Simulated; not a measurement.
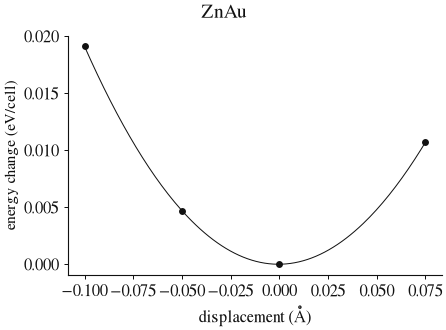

The plot gives the computed energy change against displacement for ZnAu, space group Pm-3m (No. 221).

Cell as given: a = 3.147 Å, b = 3.147 Å, c = 3.147 Å, α = 90.00°, β = 90.00°, γ = 90.00°; 2 atoms.

Method: all atoms of one element of a crystal moved along a line, all else fixed, by plane-wave density functional theory with PAW datasets, free energies less that of the undisturbed cell; scalar-relativistic. Level: PBE, no spin polarisation.

- wave cutoff: 420 eV
- k mesh: 16×16×16
- occupations: Gaussian
- smearing width: 0.15 eV
- k shift: (0, 0, 0) (mesh steps)
- start: as given
- moved element: Au
- direction: (−0.5774, −0.5774, −0.5774) (Cartesian unit vector)

The numbers behind the figure:

```
displacement (Å)  energy change (eV/cell)
          -0.100                   0.0191
          -0.050                   0.0047
           0.000                   0.0000
           0.075                   0.0107
```

Limits of the calculation: reference crystal is not relaxed.

Timing: 4 of the runs behind this (PBE single point; inputs of 2 atoms) took 4.5 to 19 s of wall time each, on one thread of Arm Neoverse V2 (where recorded). Some hosts were shared, so the times are rough. The program was a development build.
